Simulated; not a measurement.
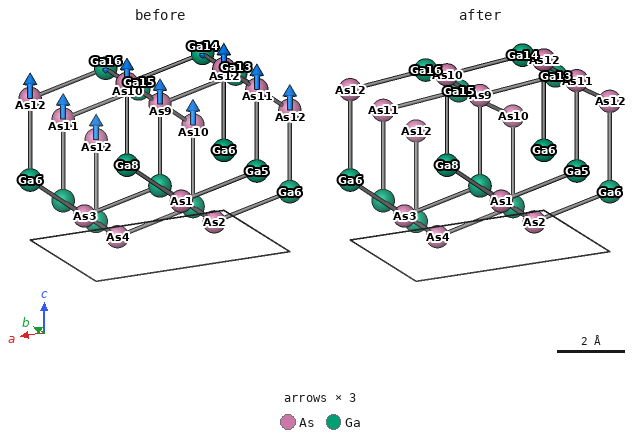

The structure of a slab of composition GaAs (cut from the F-43m phase) before (left) and after (right) a constrained relaxation, at one scale. The blue arrows give the displacements, 3 times their true length.

A ball-and-stick model of the cell of the calculation, outlined in the plane, without the vacuum (origin shifted), seen from a free direction.

Case: clean slab, lower planes held. The slab is the (1 1 1) face of GaAs. 8 atoms are held fixed.

Method: DFT PBE, scalar-relativistic, plane waves, PAW. Settings: plane-wave cutoff 420 eV; k-point mesh 2 × 2 × 1; occupations gaussian; smearing width 0.05 eV; no spin polarisation; dipole correction; atoms relaxed in a fixed cell; force threshold 0.03 eV/Å; at most 70 steps.

**What changed between the two?**

The largest moves, 0.27 Å, are those of As atoms. Largest moves by element: As 0.27 Å, Ga 0.06 Å. The lattice vectors keep their values. Some distances before and after: As–Ga 2.488 → 2.754 Å, As–Ga 2.488 → 2.400 Å. Bond angles that change, for instance: Ga–As–Ga 109.5° → 102.2°, Ga–As–Ga 109.5° → 115.7°, As–Ga–As 109.5° → 115.7°. Over 4 accepted moves (5 points after the start) the energy falls by 0.585 eV per cell of the calculation. The largest force component left free by the constraints goes from 1.2 to 0.02 eV/Å. 1 step only repeated the SCF at the same geometry.

Limits of the set-up: the k-point mesh may be coarse for a cell with partly filled bands.

A run of the PBE relaxation behind this (16 atoms in its input) took 43 s of wall time on 4 threads of Intel Xeon Platinum 8488C (Sapphire Rapids), with a peak memory of 1.9 GiB. The command was `dft run input.yaml --threads 4 --pin off --max-ram 12288MiB --backend cpu --events-out ev --progress --plain --runs-dir out`. The host was shared with other jobs. The program was a development build.
